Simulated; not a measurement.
ZrCl2: several calculations on one system

Part 1: Relaxation

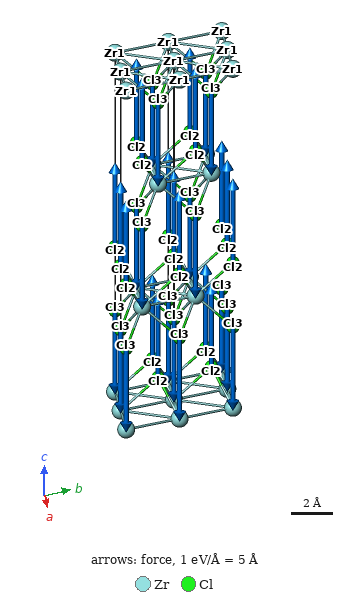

Starting geometry of solid ZrCl$_{2}$ (set up in R3m) with the computed forces as blue arrows. Style: ball-and-stick. Shown: the conventional cell (3 times the calculation's cell), repeated 2 × 2 × 1 with one cell outlined, from a free direction. Lengths and directions refer to the drawn axes.

Case: relaxed at 15 GPa.

Method: DFT PBEsol, scalar-relativistic, plane waves, PAW. Settings: plane-wave cutoff 420 eV; k-point mesh 12 × 12 × 12; occupations gaussian; smearing width 0.02 eV; target pressure 15 GPa; no spin polarisation; cell and atoms relaxed; force threshold 0.008 eV/Å; at most 50 steps.

> Is this structure relaxed? If not, where do the atoms go?

It isn't relaxed: the largest force vector, on Cl atoms, is 0.86 eV/Å. The atoms end up moving mostly along the starting forces (cosine between the two patterns 1.00). The largest moves relative to the cell, 0.046 Å, are those of Cl2 and Cl3. Cl2 goes along +c. By element the largest moves are Cl 0.046 Å, Zr 0.001 Å. The drawn cell changes as follows: a = b 3.183 → 3.210 Å (+0.8 %), c 17.335 → 17.286 Å (−0.3 %); the volume changes by +1.4 %. Some distances before and after: Zr1–Cl2 2.467 → 2.506 Å, Zr1–Cl3 2.466 → 2.504 Å, Zr1–Zr1 3.183 → 3.210 Å. The space group stays R3m (No. 160). Over 4 accepted moves (5 points after the start) the energy falls by 38.1 meV per atom. With the target pressure of 15 GPa, the enthalpy E + pV changes by −16.7 meV per atom. The largest force component goes from 0.86 to 0.0021 eV/Å. The pressure goes from 20.33 to 15.03 GPa. At 1 point the geometry stayed and the basis and grid were re-selected for the new cell (energy shift of less than 0.05 meV per atom at most each time). Cost: 3 min on 1 thread of Arm Neoverse N1, on a shared host, peak memory 0.49 GiB.

Part 2: Relaxation

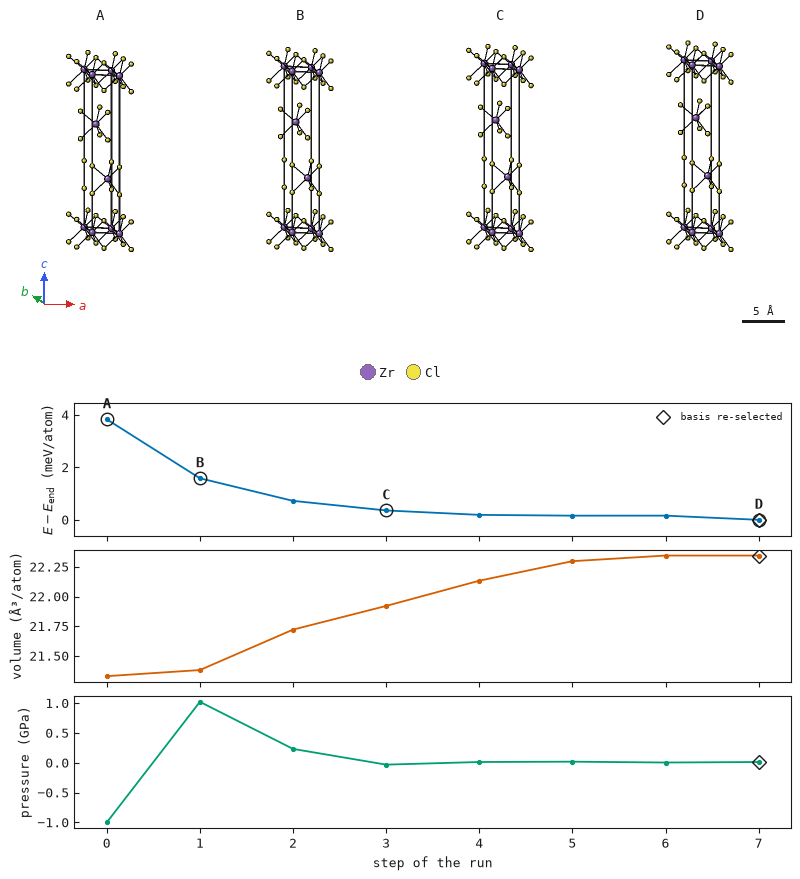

Frames of a relaxation of crystalline ZrCl2 (set up in R3m), marked on the history of the run. The picture is a ball-and-stick view of the conventional cell (3 times the calculation's cell), seen slightly off an axis. Lengths and directions refer to the drawn axes.

All numbers below come from DFT PBEsol, scalar-relativistic, plane waves, PAW. (plane-wave cutoff 420 eV; k-point mesh 9 × 9 × 9; occupations gaussian; smearing width 0.02 eV; no spin polarisation; cell and atoms relaxed; force threshold 0.005 eV/Å; at most 80 steps)

> Describe the path.

The atom that moves furthest relative to the cell is a Cl atom (0.11 Å along −c). Zr stays in place. Cell: a = b 3.382 → 3.362 Å (−0.6 %), c 19.380 → 20.548 Å (+6.0 %). Volume +4.8 %. Near-neighbour distances that change, for instance: Zr–Zr 3.382 → 3.362 Å, Cl–Zr 2.588 → 2.575 Å. The space group stays R3m (No. 160). The energy falls by 3.8 meV per atom in 6 accepted moves (7 points after the start). Largest force component: 0.19 eV/Å at the start, 0.00014 eV/Å at the end. Pressure: −1.00 GPa at the start and 0.01 GPa at the end. The SCF was repeated once at an unchanged geometry on a basis and grid sized afresh for the cell, which shifted the energy by 0.2 meV per atom at most. Energy changes below include the shifts from bases selected anew. From step 0 to 1: a Cl atom moves most (0.05 Å), volume +0.2 %, energy −2.2 meV per atom. From step 1 to 3: a Cl atom moves most (0.02 Å), volume +2.5 %, energy −1.2 meV per atom. From step 3 to 7: Cl atoms move most (0.03 Å), volume +1.9 %, energy −0.4 meV per atom.

| step | E − E(0), meV/atom | largest force component, eV/Å | pressure, GPa | volume, Å³/atom | note |
| --- | --- | --- | --- | --- | --- |
| 0 | 0.00 | 0.1864 | -1.00 | 21.330 |  |
| 1 | -2.25 | 0.1174 | 1.02 | 21.381 |  |
| 2 | -3.11 | 0.0485 | 0.23 | 21.721 |  |
| 3 | -3.47 | 0.0086 | -0.03 | 21.921 |  |
| 4 | -3.64 | 0.0030 | 0.01 | 22.133 |  |
| 5 | -3.67 | 0.0025 | 0.02 | 22.297 |  |
| 6 | -3.67 | 0.0005 | 0.00 | 22.345 |  |
| 7 | -3.83 | 0.0001 | 0.01 | 22.345 | same geometry, new basis |

Part 3: Series

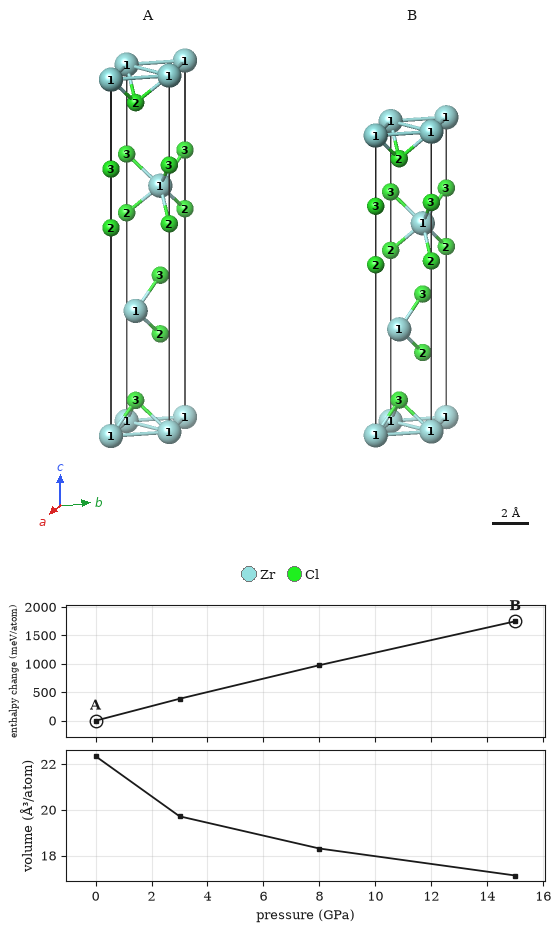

Members of a series of calculations on a crystal of ZrCl₂ (set up in R3m), marked on the first curve. Style: ball-and-stick. Shown: the conventional cell (3 times the calculation's cell), slightly off an axis. Lengths and directions refer to the drawn axes.

These are results of DFT PBEsol, scalar-relativistic, plane waves, PAW, not measurements. (plane-wave cutoff 420 eV; occupations gaussian; smearing width 0.02 eV; no spin polarisation) The k-mesh is chosen for each cell (9×9×9, 12×12×12).

> Describe the series.

The structure is relaxed at several pressures. A (pressure 0.0 GPa): enthalpy change 0.0 meV/atom, volume 22.34 Å³ per atom. B (pressure 15.0 GPa): enthalpy change 1750 meV/atom, volume 17.13 Å³ per atom. The rest compares A with B. The volume changes by −23.3 %, with a = b 3.362 → 3.210 Å (−4.5 %), c 20.548 → 17.286 Å (−15.9 %). Near-neighbour distances before and after: Zr–Zr 3.362 → 3.210 Å, Cl–Zr 2.575 → 2.504 Å.
